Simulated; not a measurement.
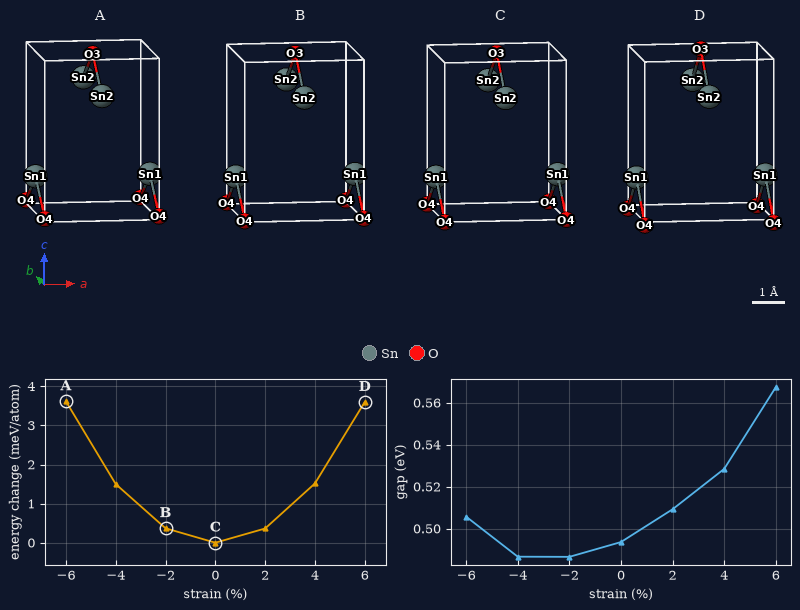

Members of a series of calculations on a crystal of SnO (set up in P4/nmm), marked on the first curve. A ball-and-stick model of the cell of the calculation, seen from a free direction.

Method: DFT PBE, scalar-relativistic, plane waves, PAW. Settings: plane-wave cutoff 420 eV; k-point mesh 10 × 10 × 8; occupations gaussian; smearing width 0.01 eV; no spin polarisation.

Question: Describe the series.

Answer: Uniaxial strain along a; b, c and atoms relaxed. A (strain −6.0 %): energy change 3.6 meV/atom, volume 18.99 Å³ per atom, gap 0.51 eV. B (strain −2.0 %): energy change 0.4 meV/atom, volume 18.96 Å³ per atom, gap 0.49 eV. C (strain 0.0 %): energy change 0.0 meV/atom, volume 18.95 Å³ per atom, gap 0.49 eV. D (strain 6.0 %): energy change 3.6 meV/atom, volume 19.16 Å³ per atom, gap 0.57 eV. The rest compares A with D. Cell: a 3.636 → 4.100 Å (+12.8 %), b 4.070 → 3.667 Å (−9.9 %), c 5.134 → 5.097 Å (−0.7 %). Volume +0.9 %. Among the bonded contacts that change: O–Sn 2.217 → 2.303 Å, O–Sn 2.292 → 2.222 Å.

Limits of the set-up: layers or molecules are held without a dispersion correction, so any spacing between them is unreliable.

Wall time of the runs with 4 atoms in the input, where recorded: PBE single point, 6.8 s on one thread of Intel Xeon Platinum 8488C (Sapphire Rapids); PBE cell relaxation (6 runs), 78 s to 2.3 min each on one thread of Intel Xeon 6975P-C (Granite Rapids). Each time covers all that its run computed. The hosts were shared, and the program was a development build.
